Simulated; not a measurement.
## SrAlSiH: single-point calculation

The run: single-point calculation of SrAlSiH (P3m1, 4 atoms in the cell). Method and program: DFT, PBEsol, all-electron LAPW, scalar-relativistic; levels and slopes about the band extrema at the converged density, no spin polarisation.

The structure derives from a Materials Project entry. Figures and captions count atoms from 1; the log counts them from 0 in places.

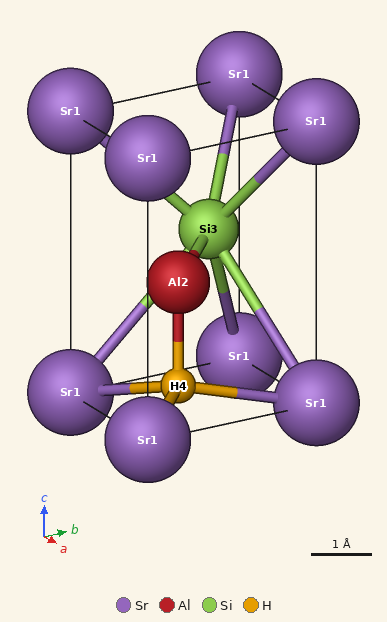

*The input geometry (ball-and-stick view of the cell of the calculation, seen slightly off an axis; atoms are numbered from 1 in the order of the input).*

### Input
```yaml
crystal:
  lattice:
    - [4.20624988921, 0.0, 0.0]
    - [-2.10312494461, 3.64271925872, 0.0]
    - [0.0, 0.0, 4.79973005412]
  atoms:
    - { symbol: Sr, position: [0.0, 0.0, 0.005274236374] }
    - { symbol: Al, position: [0.666666666667, 0.333333333333, 0.465088633548] }
    - { symbol: Si, position: [0.333333333333, 0.666666666667, 0.554744702785] }
    - { symbol: H, position: [0.666666666667, 0.333333333333, 0.097892427293] }
kpoints:
  mp_grid: { grid: [6, 6, 6] }
scf:
  occupations: { method: fixed }
hamiltonian:
  xc: pbesol
  pseudopotentials: { kind: all_electron, lapw: { basis_error: 0.001 } }
output:
  eigenstates:
    kpoints:
      - [0.0, -0.545430942, 0.182456291]
      - [0.003347227, -0.547104556, 0.182456291]
      - [0.006694455, -0.548778169, 0.182456291]
      - [0.013388909, -0.552125397, 0.182456291]
      - [-0.003347227, -0.543757329, 0.182456291]
      - [-0.006694455, -0.542083715, 0.182456291]
      - [-0.013388909, -0.538736488, 0.182456291]
      - [0.0, -0.542532158, 0.182456291]
      - [0.0, -0.539633374, 0.182456291]
      - [0.0, -0.533835807, 0.182456291]
      - [0.0, -0.548329726, 0.182456291]
      - [0.0, -0.55122851, 0.182456291]
      - [0.0, -0.557026078, 0.182456291]
      - [0.0, -0.545430942, 0.186275794]
      - [0.0, -0.545430942, 0.190095298]
      - [0.0, -0.545430942, 0.197734306]
      - [0.0, -0.545430942, 0.178636787]
      - [0.0, -0.545430942, 0.174817283]
      - [0.0, -0.545430942, 0.167178275]
      - [0.002366847, -0.544564616, 0.182456291]
      - [0.004733694, -0.54369829, 0.182456291]
      - [0.009467388, -0.541965637, 0.182456291]
      - [-0.002366847, -0.546297268, 0.182456291]
      - [-0.004733694, -0.547163595, 0.182456291]
      - [-0.009467389, -0.548896247, 0.182456291]
      - [0.002366847, -0.546614366, 0.185157088]
      - [0.004733694, -0.547797789, 0.187857885]
      - [0.009467388, -0.550164636, 0.193259479]
      - [-0.002366847, -0.544247519, 0.179755494]
      - [-0.004733694, -0.543064095, 0.177054697]
      - [-0.009467389, -0.540697248, 0.171653102]
      - [0.0, -0.543381192, 0.185157088]
      - [0.0, -0.541331443, 0.187857885]
      - [0.0, -0.537231943, 0.193259479]
      - [0.0, -0.547480692, 0.179755494]
      - [0.0, -0.549530442, 0.177054697]
      - [0.0, -0.553629941, 0.171653102]
      - [0.001932523, -0.54472359, 0.184661482]
      - [0.003865045, -0.544016237, 0.186866674]
      - [0.00773009, -0.542601533, 0.191277057]
      - [-0.001932523, -0.546138295, 0.180251099]
      - [-0.003865045, -0.546845647, 0.178045908]
      - [-0.00773009, -0.548260352, 0.173635524]
      - [0.333333333, 0.333333333, 0.0]
      - [0.336680561, 0.33165972, 0.0]
      - [0.340027788, 0.329986106, 0.0]
      - [0.346722243, 0.326638879, 0.0]
      - [0.329986106, 0.335006947, 0.0]
      - [0.326638879, 0.336680561, 0.0]
      - [0.319944424, 0.340027788, 0.0]
      - [0.333333333, 0.336232117, 0.0]
      - [0.333333333, 0.339130901, 0.0]
      - [0.333333333, 0.344928469, 0.0]
      - [0.333333333, 0.330434549, 0.0]
      - [0.333333333, 0.327535766, 0.0]
      - [0.333333333, 0.321738198, 0.0]
      - [0.333333333, 0.333333333, 0.003819504]
      - [0.333333333, 0.333333333, 0.007639008]
      - [0.333333333, 0.333333333, 0.015278015]
      - [0.333333333, 0.333333333, -0.003819504]
      - [0.333333333, 0.333333333, -0.007639008]
      - [0.333333333, 0.333333333, -0.015278015]
      - [0.33570018, 0.33419966, 0.0]
      - [0.338067028, 0.335065986, 0.0]
      - [0.342800722, 0.336798638, 0.0]
      - [0.330966486, 0.332467007, 0.0]
      - [0.328599639, 0.331600681, 0.0]
      - [0.323865945, 0.329868029, 0.0]
      - [0.33570018, 0.33214991, 0.002700797]
      - [0.338067028, 0.330966486, 0.005401594]
      - [0.342800722, 0.328599639, 0.010803188]
      - [0.330966486, 0.334516757, -0.002700797]
      - [0.328599639, 0.33570018, -0.005401594]
      - [0.323865945, 0.338067028, -0.010803188]
      - [0.333333333, 0.335383083, 0.002700797]
      - [0.333333333, 0.337432833, 0.005401594]
      - [0.333333333, 0.341532332, 0.010803188]
      - [0.335265856, 0.334040686, 0.002205192]
      - [0.337198379, 0.334748038, 0.004410383]
      - [0.341063424, 0.336162743, 0.008820766]
      - [0.331400811, 0.332625981, -0.002205192]
      - [0.329468288, 0.331918629, -0.004410383]
      - [0.325603243, 0.330503924, -0.008820766]
      - [0.0, 0.0, -0.5]
      - [0.003347227, -0.001673614, -0.5]
      - [0.006694455, -0.003347227, -0.5]
      - [0.013388909, -0.006694455, -0.5]
      - [0.0, 0.002898784, -0.5]
      - [0.0, 0.005797568, -0.5]
      - [0.0, 0.011595136, -0.5]
      - [0.0, 0.0, -0.496180496]
      - [0.0, 0.0, -0.492360992]
      - [0.0, 0.0, -0.484721985]
      - [0.002366847, 0.000866326, -0.5]
      - [0.004733694, 0.001732652, -0.5]
      - [0.009467389, 0.003465305, -0.5]
      - [0.002366847, -0.001183424, -0.497299203]
      - [0.004733694, -0.002366847, -0.494598406]
      - [0.009467389, -0.004733694, -0.489196812]
      - [0.0, 0.00204975, -0.497299203]
      - [0.0, 0.004099499, -0.494598406]
      - [0.0, 0.008198999, -0.489196812]
      - [0.001932523, 0.000707352, -0.497794808]
      - [0.003865045, 0.001414705, -0.495589617]
      - [0.00773009, 0.002829409, -0.491179234]
    de_dk: true
    e_range: [-3, 3.478469521868]
checkpoint:
  read: ck
  post_process_only: true
```

Machine: 1 thread of Arm Neoverse V2, 24 GiB of memory available, shared host.

Run as:
```bash
dft run input.yaml --threads 1 --pin off --max-ram 3072MiB --backend cpu --events-out ev --progress --plain --runs-dir out
```

### Output
```
LAPW: plane waves up to 8.650 Å⁻¹, error target 1.0e-3 eV per atom; small_component_spin mean_spin; H in spheres of 0.664 Å, 1 of its electrons in bands, Dirac shells []; Al in spheres of 1.098 Å, 11 of its electrons in bands, Dirac shells []; Si in spheres of 1.180 Å, 12 of its electrons in bands, Dirac shells []; Sr in spheres of 1.180 Å, 28 of its electrons in bands, Dirac shells [] (how accurate: hamiltonian.pseudopotentials.lapw.basis_error, Limitations)
Engine: dft, aarch64-unknown-linux-gnu
Pseudopotentials: kind: all_electron
Pseudopotential: Sr, LAPW, valence charge 28, lapw/all_electron/scalar/gaussian/Sr, Koelling and Harmon's equation, gaussian nucleus
Pseudopotential: Al, LAPW, valence charge 11, lapw/all_electron/scalar/gaussian/Al, Koelling and Harmon's equation, gaussian nucleus
Pseudopotential: Si, LAPW, valence charge 12, lapw/all_electron/scalar/gaussian/Si, Koelling and Harmon's equation, gaussian nucleus
Pseudopotential: H, LAPW, valence charge 1, lapw/all_electron/scalar/gaussian/H, Koelling and Harmon's equation, gaussian nucleus
Functional definition: PBEsol
  exchange = pbesol_x
  correlation = pbesol_c
Crystal: 4 atoms, lattice volume = 73.542 Å³
Basis set: ecut = 285.0784590635621 eV, 799 PW (Γ), exchange–correlation at level 2
Bands: 32, of which v1, the nominal top of the filled ones, is band 26 counted from 1 (25 counted from 0)
Symmetry: 6 space group operations
Space group: P3m1 (ITA 156), of the structure as read, at distance tolerance 4.2e-5 Å
k-points: 34 of 216 (time reversal used)
Non-local potential: Sr, projectors of the file, none
Non-local potential: Al, projectors of the file, none
Non-local potential: Si, projectors of the file, none
Non-local potential: H, projectors of the file, none
Initial density: read from a saved state, or passed on in memory by an earlier SCF of this step, an earlier step, the calling program or the single point that the run made first
Stability of the state it starts from, as read at its close in the unpolarized treatment: not read negative (Ritz values of 1 − χ₀K, real part plus size of imaginary part, from 0.97 to 0.99, by its mixing steps under the symmetry group of the SCF that read it)
Initial wavefunctions: plane waves of lowest kinetic energy (no species holds an atomic orbital)
Functional: x = pbesol(κ = 0.804, μ = 0.12345679012345678), c = pbesol(β = 0.046)
NSCF: frozen V_eff on 34 k-points
the basis was enlarged: its passes take 193.9 KiB over the memory plan, 1 of 1 planned eigensolver slots
SCF 1: post-processed at a frozen density
NSCF: frozen V_eff on 105 k-points
post-processed at a frozen density (a non-self-consistent diagonalisation pass)
Frozen density: held to its close (this run's Kohn–Sham map moves it by 0.930 times the closing residual that it is held to, a close tighter than 2.5e-8 e/Å³ being held as that figure; up to 4 times is held)
Free energy (F): -100957.150262 eV
Harris-Foulkes:  -100957.150262 eV  (|F-HF|=1.31e-10)
Internal energy: -100957.150262 eV  (E = F + TS)
E sigma→0 (E₀):  -100957.150262 eV
Fermi energy:    8.634039 eV
--- Per-component energies (eV) ---
  E_band       = -4526.062710
  E_kinetic    = 103546.170128
  E_xc         = -3867.903501
  E_electrostatic = -200635.416890  (all electrons and nuclei)
  E_smearing   = -0.000000  (= −TS)
  E_closure    = 0.000000  (closes the sum)
  E_atoms      = -100940.242819  (free atoms, spherical and without spin; not in F)
  Σ components = -100957.150262   (vs F -100957.150262, Δ=0.00e0)
--- Band table (eV; the first three rows and the last of 34) ---
  k-point 0: bands = ["-318.4499", "-241.0569", "-241.0475", "-241.0475", "-124.2136", "-113.2535", "-113.2501", "-113.2501", "-113.2436", "-113.2436", "-94.0677", "-80.4888", "-80.4888", "-80.4724", "-55.7623", "-55.7352", "-55.7352", "-26.2666", "-8.4313", "-8.2457", "-8.2457", "-0.9704", "4.2705", "7.1882", "7.7570", "7.7570", "10.0033", "11.4238", "11.4238", "12.9879", "12.9879", "13.3413"]
  k-point 1: bands = ["-318.4499", "-241.0569", "-241.0475", "-241.0475", "-124.2136", "-113.2535", "-113.2501", "-113.2501", "-113.2436", "-113.2436", "-94.0677", "-80.4888", "-80.4888", "-80.4724", "-55.7623", "-55.7352", "-55.7352", "-26.2663", "-8.4537", "-8.2445", "-8.2445", "-0.8130", "3.8053", "7.5813", "7.8483", "7.8483", "10.2146", "10.9196", "10.9196", "12.5384", "12.5384", "13.0869"]
  k-point 2: bands = ["-318.4499", "-241.0569", "-241.0475", "-241.0475", "-124.2136", "-113.2535", "-113.2501", "-113.2501", "-113.2436", "-113.2436", "-94.0677", "-80.4888", "-80.4888", "-80.4724", "-55.7623", "-55.7352", "-55.7352", "-26.2655", "-8.4977", "-8.2422", "-8.2422", "-0.4387", "2.9866", "8.0621", "8.0621", "8.2671", "10.3662", "10.3662", "10.6432", "11.6097", "11.6097", "12.3110"]
  k-point 33: bands = ["-318.4499", "-241.0569", "-241.0475", "-241.0475", "-124.2136", "-113.2535", "-113.2501", "-113.2501", "-113.2436", "-113.2436", "-94.0677", "-80.4889", "-80.4888", "-80.4724", "-55.7623", "-55.7353", "-55.7353", "-26.2487", "-8.4425", "-8.4329", "-8.3967", "1.4479", "2.5030", "4.6420", "5.5562", "7.3006", "10.7080", "12.9000", "13.4832", "13.7532", "13.8986", "14.1390"]
```

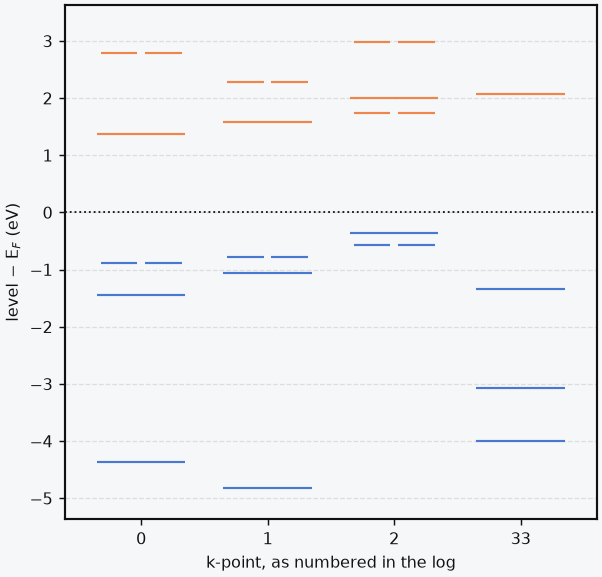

*Kohn–Sham levels near the Fermi level (dotted) at the few k-points that the log prints; levels within 0.02 eV of each other stand side by side.*

Among these points the highest filled and lowest empty levels are 1.74 eV apart; the gap on the full mesh, 0.47 eV, has an edge at a point that isn't printed.

### Summary

- outcome: converged
- space group (tolerance 0.01 Å): P3m1 (156)
- electrons in bands (core shells apart): 52
- free energy: −100957.1503 eV
- Fermi energy: 8.634 eV
- gap on the k-point mesh: 0.47 eV
- wall time: 59 s
- peak memory: 0.38 GiB
